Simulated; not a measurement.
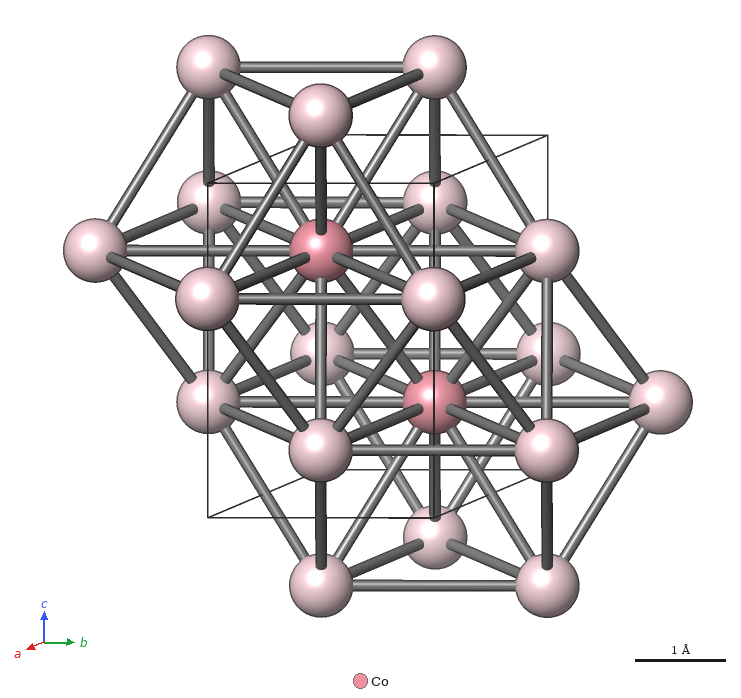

The figure gives a ball-and-stick picture of the atoms, viewed from a general direction. Atoms at the boundary of the conventional unit cell (the box) are drawn once for each face, edge or corner they touch. Atoms outside the box are added where they are bonded to one inside, in fainter colours. Cell: a = 2.532 Å, b = 2.532 Å, c = 3.868 Å, α = 90.00°, β = 90.00°, γ = 120.00°.

Caption:

The element is cobalt. The atoms follow space group P6_3/mmc (No. 194); the Bravais lattice is primitive hexagonal. This arrangement goes by the name hexagonal close-packed (Mg type). The cell holds two atoms. Each Co atom is coordinated by twelve Co in an anticuboctahedral arrangement at about 2.4 to 2.5 Å. The bonds build a three-dimensional framework.

The structure was taken from a structure based on an entry of the Materials Project. The cell was then strained or its atoms displaced on purpose. It was set up as input for a calculation with the program.

Run time: the PBE cell relaxation behind this (2 atoms in its input) lasted 0.02 s of wall time on 8 threads of Intel Xeon Gold 6455B (Sapphire Rapids). The host was shared with other jobs. The program was a development build.
